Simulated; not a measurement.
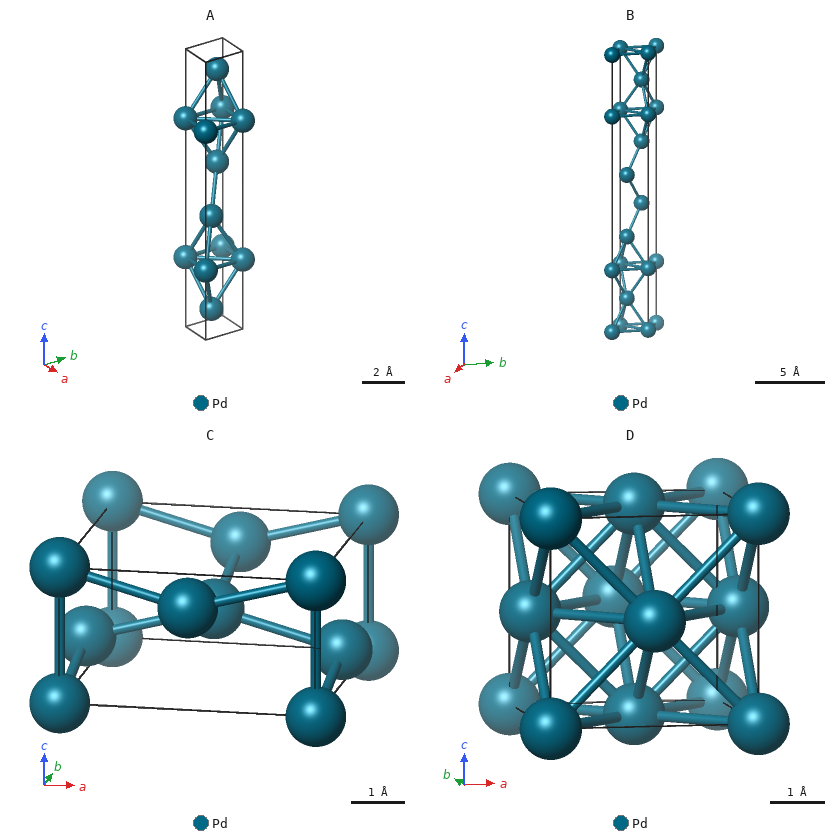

Four structures of Pd, each relaxed to rest (conventional cells in solid outline, small ones repeated, each panel with its own scale). Method: DFT PBE, scalar-relativistic, plane waves, PAW, without spin polarisation.

### Name the structure in each panel.

A: 6 atoms a cell on a primitive hexagonal lattice, P6_3/mmc; B: α-samarium (9R) type, R-3m; C: β-tin type, I4_1/amd; D: face-centred cubic (Cu type), Fm-3m.

### Which of these is lowest in energy, and how far above it do the others lie?

D, then A (+13 meV/atom), B (+24 meV/atom) and C (+348 meV/atom), energies at zero smearing.

### Collect the results in a table.

| panel | structure | E − E(lowest) (meV/atom) | volume (Å³/atom) | gap (eV) |
| --- | --- | --- | --- | --- |
| D | Fm-3m | 0 | 15.3 | metal |
| A | P6_3/mmc | 13 | 15.3 | metal |
| B | R-3m | 24 | 15.4 | metal |
| C | I4_1/amd | 348 | 16.9 | metal |

Some of these may be structure types tried for this composition rather than known phases, and the most stable form need not be among them. Gaps are taken on the k-mesh, the band path or extra points of each run.

Wall times: PBE single point, 0.34 s on 4 threads; PBE cell relaxation (3 runs, 2 to 9 atoms), 79 s to 4 min each on one thread. They ran on Intel Xeon 6975P-C (Granite Rapids) or Intel Xeon Platinum 8488C (Sapphire Rapids), where recorded. The times give a sense of scale, and aren't a controlled comparison. Some hosts were shared, so the times are rough. The program was a development build.
